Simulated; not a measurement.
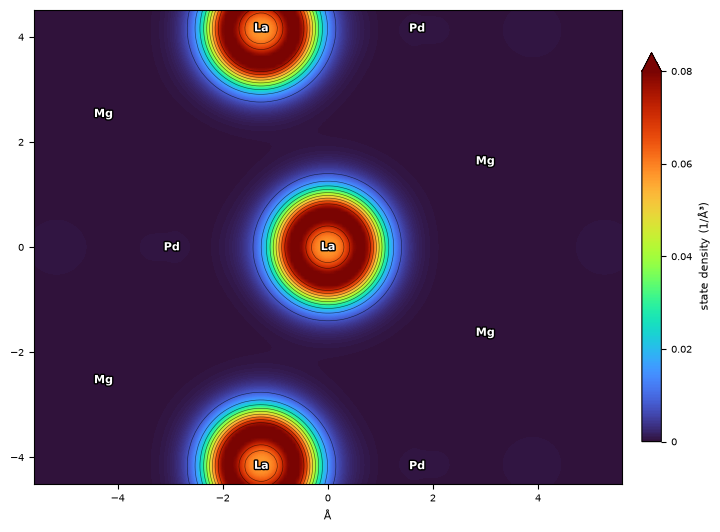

*LaMg$_{2}$Pd. Density of the Kohn–Sham states from −16.77 to −16.43 eV about the Fermi level (a separate group of bands (semicore or deep states)), scaled to one electron a cell: a map on the (100) plane of the conventional cell.*

Space group Cmcm. The cell comes from a database of computed structures, not from a measurement.

All numbers below come from DFT PBE, scalar-relativistic, plane waves, PAW.

In a PAW calculation such maps are meaningful between the atoms, not at the nuclei.

Question: Which atoms and orbitals make up these states?

Answer: Projected on a minimal set of atomic orbitals (Löwdin), they are La 5p (over 95 %).
In space (atomic cells sized by Bader volumes) the density divides as La about 95 %, Pd little and Mg little.
It nearly vanishes midway along the shortest Mg–Pd contact.
The group holds 12 electrons when full, in the cell of the calculation (8 atoms).
Little of the density lies between the atoms' surroundings.

Of two timed runs behind this (inputs of 8 atoms), the shorter needed 88 s of wall time and the longer 1.9 min, on 2 threads of Arm Neoverse N1. The hosts were shared with other jobs. The program was a development build.
